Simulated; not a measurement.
System: Cr2B.

Space group Fddd; the calculation finds a residual pressure of about 5 GPa at this fixed cell; computed without spin polarisation. The cell comes from a database of computed structures, not from a measurement.

```cif
data_structure
_symmetry_space_group_name_H-M 'P 1'
_symmetry_Int_Tables_number 1
_cell_length_a 4.1892
_cell_length_b 7.2974
_cell_length_c 14.5064
_cell_angle_alpha 90.000
_cell_angle_beta 90.000
_cell_angle_gamma 90.000
_cell_volume 443.46
loop_
_atom_site_label
_atom_site_type_symbol
_atom_site_fract_x
_atom_site_fract_y
_atom_site_fract_z
_atom_site_occupancy
Cr1 Cr 0.25000 0.25000 0.83287 1
Cr2 Cr 0.25000 0.75000 0.33287 1
Cr3 Cr 0.75000 0.75000 0.83287 1
Cr4 Cr 0.75000 0.25000 0.33287 1
Cr5 Cr 0.00000 0.50000 0.91713 1
Cr6 Cr 0.00000 0.00000 0.41713 1
Cr7 Cr 0.50000 0.00000 0.91713 1
Cr8 Cr 0.50000 0.50000 0.41713 1
Cr9 Cr 0.25000 0.91516 0.75000 1
Cr10 Cr 0.25000 0.41516 0.25000 1
Cr11 Cr 0.75000 0.41516 0.75000 1
Cr12 Cr 0.75000 0.91516 0.25000 1
Cr13 Cr 0.00000 0.00000 0.58287 1
Cr14 Cr 0.00000 0.50000 0.08287 1
Cr15 Cr 0.50000 0.50000 0.58287 1
Cr16 Cr 0.50000 0.00000 0.08287 1
Cr17 Cr 0.00000 0.33484 0.50000 1
Cr18 Cr 0.00000 0.83484 0.00000 1
Cr19 Cr 0.50000 0.83484 0.50000 1
Cr20 Cr 0.50000 0.33484 0.00000 1
Cr21 Cr 0.25000 0.58484 0.75000 1
Cr22 Cr 0.25000 0.08484 0.25000 1
Cr23 Cr 0.75000 0.08484 0.75000 1
Cr24 Cr 0.75000 0.58484 0.25000 1
Cr25 Cr 0.25000 0.25000 0.66713 1
Cr26 Cr 0.25000 0.75000 0.16713 1
Cr27 Cr 0.75000 0.75000 0.66713 1
Cr28 Cr 0.75000 0.25000 0.16713 1
Cr29 Cr 0.00000 0.66516 0.50000 1
Cr30 Cr 0.00000 0.16516 0.00000 1
Cr31 Cr 0.50000 0.16516 0.50000 1
Cr32 Cr 0.50000 0.66516 0.00000 1
B1 B 0.00000 0.00000 0.87435 1
B2 B 0.00000 0.50000 0.37435 1
B3 B 0.50000 0.50000 0.87435 1
B4 B 0.50000 0.00000 0.37435 1
B5 B 0.25000 0.75000 0.62435 1
B6 B 0.25000 0.25000 0.12435 1
B7 B 0.75000 0.25000 0.62435 1
B8 B 0.75000 0.75000 0.12435 1
B9 B 0.00000 0.50000 0.62565 1
B10 B 0.00000 0.00000 0.12565 1
B11 B 0.50000 0.00000 0.62565 1
B12 B 0.50000 0.50000 0.12565 1
B13 B 0.25000 0.75000 0.87565 1
B14 B 0.25000 0.25000 0.37565 1
B15 B 0.75000 0.25000 0.87565 1
B16 B 0.75000 0.75000 0.37565 1
```

All numbers below come from DFT PBE, scalar-relativistic, plane waves, PAW.

### Which states lie at the band edges, or at the Fermi level if it is a metal?

The calculation finds no gap at the Fermi level. The states at the Fermi level: Cr 3d (95 %) by Löwdin projection on a minimal orbital set; in space Cr about 95 % and B little.

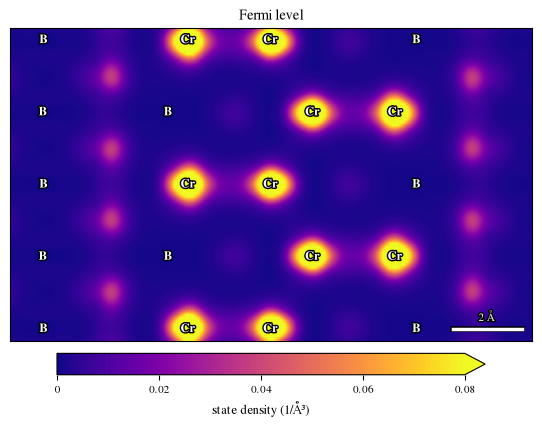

Computed densities of these states (window −0.25 to +0.25 eV about the Fermi level) on the (110) plane of the conventional cell.

Core electrons are frozen (PAW), so the fields are smoothed inside the atomic spheres.

Timing: of two timed runs behind this (inputs of 12 atoms), the shorter needed 70 s of wall time and the longer 96 s, on 4 threads of Arm Neoverse N1. Launch command: `dft run input.yaml --threads 4 --pin off --max-ram 8192MiB --backend cpu --events-out ev --progress --plain --runs-dir out`. The hosts were shared, and the program was a development build.
